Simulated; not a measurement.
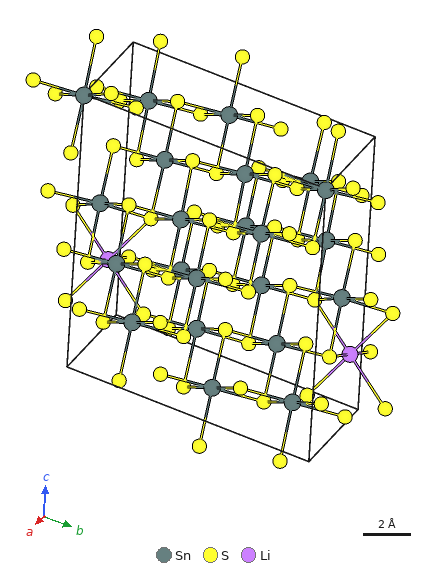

This is the input geometry for a relaxation of a defect cell of composition LiSn16S32 (cell charge +1) (coarse preliminary run). Style: ball-and-stick. Shown: the cell of the calculation, slightly off an axis.

Case: Li interstitial, charge +1, atoms relaxed at the host's cell.

Computed with DFT PBE, scalar-relativistic, plane waves, PAW.

(plane-wave cutoff 420 eV; k-point mesh 1 × 1 × 1; occupations gaussian; smearing width 0.01 eV; no spin polarisation; atoms relaxed in a fixed cell; force threshold 0.025 eV/Å; at most 45 steps)

```
CELL_PARAMETERS angstrom
1.85156 -9.62100 6.82768
9.25781 3.20700 -6.82768
-1.85156 9.62100 6.82768
ATOMIC_POSITIONS crystal
Sn 0.75161 0.12747 0.37502
Sn 0.99257 0.99891 0.99366
Sn 0.50743 0.00109 0.50634
Sn 0.49930 0.49845 0.00085
Sn 0.25083 0.37522 0.12728
Sn 0.75161 0.37659 0.62414
Sn 0.00194 0.25196 0.25150
Sn 0.49806 0.24956 0.75002
Sn 0.25083 0.12354 0.87561
Sn 0.74839 0.87253 0.12498
Sn 0.49806 0.74804 0.24850
Sn 0.24917 0.62478 0.37272
Sn 0.74839 0.62341 0.87586
Sn 0.00070 0.50155 0.49915
Sn 0.24917 0.87646 0.62439
Sn 0.00194 0.75044 0.74998
S 0.77727 0.16762 0.60965
S 0.02752 0.04082 0.23106
S 0.52585 0.04331 0.73512
S 0.52562 0.54181 0.23423
S 0.27438 0.41589 0.35978
S 0.77056 0.41241 0.85540
S 0.02733 0.29427 0.48379
S 0.52562 0.29139 0.98382
S 0.26919 0.15961 0.10958
S 0.77056 0.91516 0.35815
S 0.52585 0.79073 0.48253
S 0.27413 0.66820 0.60593
S 0.77299 0.66370 0.10929
S 0.02733 0.54354 0.73306
S 0.27438 0.91460 0.85849
S 0.02752 0.79646 0.98670
S 0.22587 0.33180 0.89407
S 0.47248 0.20354 0.51330
S 0.97415 0.20927 0.01747
S 0.97438 0.70861 0.51618
S 0.72944 0.58759 0.64460
S 0.22562 0.58411 0.14022
S 0.47267 0.45646 0.76694
S 0.97438 0.45819 0.26577
S 0.72701 0.33630 0.39071
S 0.22562 0.08540 0.64151
S 0.97415 0.95669 0.76488
S 0.72273 0.83238 0.89035
S 0.23081 0.84039 0.39042
S 0.47267 0.70573 0.01621
S 0.72944 0.08484 0.14185
S 0.47248 0.95918 0.26894
Li 0.25000 0.00000 0.25000
```

Q: What does the optimiser find from here?

A: The largest moves, 0.029 Å, are those of S29 and S41. S41 goes roughly along [−2 −3 1]. Largest moves by element: S 0.029 Å, Sn 0.015 Å. Li stays in place. The cell stays as it was. Some distances before and after: S25–Li49 2.805 → 2.826 Å, Sn2–S25 2.599 → 2.616 Å, Sn11–S26 2.576 → 2.592 Å, Sn10–S18 2.643 → 2.627 Å. After 3 accepted moves (4 points after the start) the energy has fallen by 55.0 meV per cell of the calculation. The largest force component goes from 0.18 to 0.005 eV/Å. The line search rejected the trial step at point 1 of the run, counted from 0.

Limits of the set-up: the cell is charged, on a uniform background, and energies carry no finite-size correction.

The PBE relaxation behind this (49 atoms in its input) needed 21 s on 4 threads of Intel Xeon 6975P-C (Granite Rapids), with a peak memory of 1.5 GiB. The command was `dft run input.yaml --threads 4 --pin off --max-ram 8192MiB --backend cpu --events-out ev --progress --plain --runs-dir out`. The machine was shared, so the time is rough. The program was a development build.
